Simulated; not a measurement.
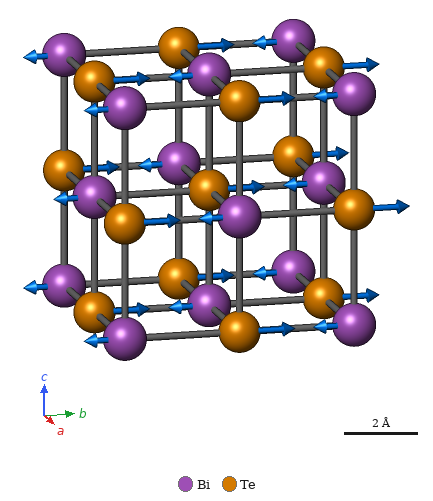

The lowest optical mode of a crystal of BiTe, space group Fm-3m (No. 225), at the zone centre. The blue arrows give the relative displacements of the atoms. The picture is a ball-and-stick view of the conventional cell (4 times the calculation's cell), seen slightly off an axis. Lengths and directions refer to the drawn axes.

Computed with DFT PBE, scalar-relativistic, plane waves, PAW. Settings: plane-wave cutoff 420 eV; k-point mesh 12 × 12 × 12; occupations fermi dirac; smearing width 0.15 eV; no spin polarisation.

The frequencies depend somewhat on the k-mesh and the smearing.

Is this crystal at a minimum with respect to the drawn distortion?

Yes: this softest mode has a real frequency, and so have all others here. That speaks for this wave vector alone: the rest of the zone isn't judged here. This is the T₁u mode (triply degenerate; one member of the set is drawn) at 85 cm⁻¹, the only optical level, infrared-active by symmetry. The Te sublattice moves against the Bi sublattice, along b; it stretches short Bi–Te bonds (3.25 Å); the kinetic energy is shared as Te 62 %, Bi 38 %. In this calculation the crystal has no gap, so free carriers would screen its infrared response.

Time and hardware: the PBE phonon run behind this took 24 min of wall time on 2 threads of Intel Xeon at 2.7 GHz, with a peak memory of 4.7 GiB. The command was `dft run input.yaml --threads 2 --pin off --max-ram 6144MiB --backend cpu --events-out ev --progress --plain --runs-dir out`. The host was shared with other jobs. The program was a development build.
